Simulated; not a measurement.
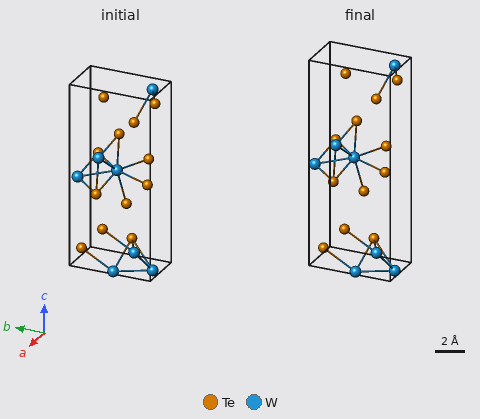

The structure of a crystal of Te$_{2}$W (set up in Pmn2_1) before (left) and after (right) a relaxation, at one scale.

A ball-and-stick model of the cell of the calculation, seen from a free direction.

Level of theory: DFT PBE, scalar-relativistic, plane waves, PAW.

Input
```yaml
crystal:
  lattice:
    - [3.49600005, 0.0, 0.0]
    - [0.0, 6.28200006, 0.0]
    - [0.0, 0.0, 14.06999969]
  atoms:
    - { symbol: Te, position: [0.5, 0.7059, 0.90350002] }
    - { symbol: Te, position: [0.0, 0.2941, 0.40350002] }
    - { symbol: Te, position: [0.0, 0.6441, 0.65509999] }
    - { symbol: Te, position: [0.5, 0.3559, 0.15509999] }
    - { symbol: Te, position: [0.5, 0.14829999, 0.61070001] }
    - { symbol: Te, position: [0.0, 0.85170001, 0.11070001] }
    - { symbol: Te, position: [0.0, 0.19979998, 0.86000001] }
    - { symbol: Te, position: [0.5, 0.80020002, 0.36000001] }
    - { symbol: W, position: [0.0, 0.4586, 0.0149] }
    - { symbol: W, position: [0.5, 0.5414, 0.5149] }
    - { symbol: W, position: [0.5, 0.09949999, 0.0] }
    - { symbol: W, position: [0.0, 0.90050001, 0.5] }
basis:
  ecutwfc: 420
kpoints:
  mp_grid: { grid: [10, 6, 4] }
hamiltonian:
  xc: pbe
scf:
  occupations: { method: gaussian, width: 0.1 }
output:
  forces: true
  stress: true
  eigenvalues: true
  write_density: true
  write_potential: true
  elf: true
  volumetric_format: npy
relax:
  adjacent_minimum: "off"
  f_tol: 0.01
  max_steps: 80
  cell: { stress_tol: 0.05 }
```

Launched with:
```bash
dft run input.yaml --threads 4 --pin off --max-ram 8192MiB --backend cpu --events-out ev --progress --plain --runs-dir out
```

Q: Summarise the run.

A: After 14 accepted moves (17 points after the start) the energy has fallen by 16.4 meV per atom. Largest force component: 0.22 eV/Å at the start, 0.0015 eV/Å at the end. Pressure: 2.53 GPa at the start and 0.00 GPa at the end. The line search rejected the trial step at point 1 of the run, counted from 0. At 2 points the geometry stayed and the basis and grid were re-selected for the new cell (energy shift of 0.8 meV per atom at most each time). The largest moves relative to the cell, 0.32 Å, are those of Te7 and Te8. Te8 goes along [0 2 1]. By element the largest moves are Te 0.32 Å, W 0.20 Å. The drawn cell changes as follows: a 3.496 → 3.503 Å (+0.2 %), b 6.282 → 6.321 Å (+0.6 %), c 14.070 → 15.945 Å (+13.3 %); the volume changes by +14.2 %. Among the contacts that change: Te5–W10 2.813 → 2.844 Å, Te3–W12 2.712 → 2.737 Å, Te1–W11 2.821 → 2.844 Å, Te7–W9 2.719 → 2.737 Å. The space group stays Pmn2_1 (No. 31).

Limits of the set-up: without a dispersion correction the spacing of layers or molecules that only dispersion holds together is unreliable.

The PBE cell relaxation behind this (12 atoms in its input) took 32 min of wall time on 4 threads of Arm Neoverse V1, with a peak memory of 2.4 GiB. The host was shared, so the time is rough. The program was a development build.
